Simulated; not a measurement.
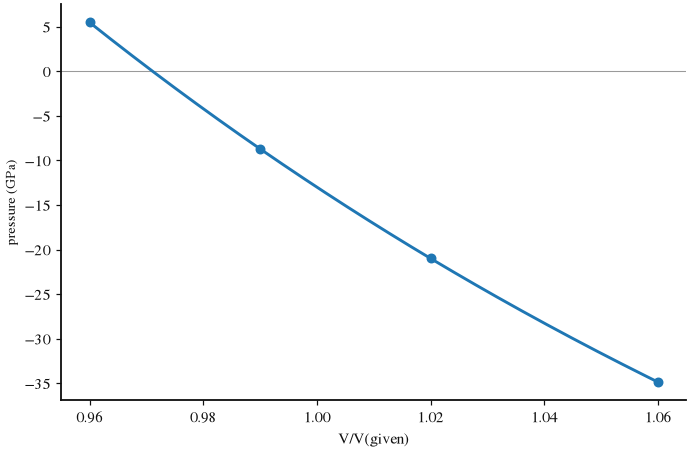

The plot gives the computed pressure against V/V(given) for C, space group Fd-3m (No. 227).

Cell as given: a = 2.522 Å, b = 2.522 Å, c = 2.522 Å, α = 60.00°, β = 60.00°, γ = 60.00°; 2 atoms.

How it was computed, with an electronic-structure code: periodic Kohn-Sham DFT of a crystal at fixed atoms, scaled to the stated factor times the given cell; pressure positive in compression. Level: LDA.

```tsv
setting	value
method	all-electron PAW
relativity	scalar
k mesh	20×20×20
occupations	Fermi–Dirac
smearing width	0.08 eV
nucleus	Gaussian
```

V(given) is 5.67 Å³/atom.

Give the values behind the plot as a table.

| V/V(given) | pressure (GPa) |
| --- | --- |
| 0.96 | 5.5 |
| 0.99 | −8.7 |
| 1.02 | −21.0 |
| 1.06 | −34.9 |

Caveats: cell far from its zero-pressure volume.

Timing: 4 timed runs behind this (inputs of 2 atoms) took 7.6 to 8.8 s of wall time each, on one thread of Intel Xeon Platinum 8488C (Sapphire Rapids). The hosts were shared, so the times are rough. The program was a development build.
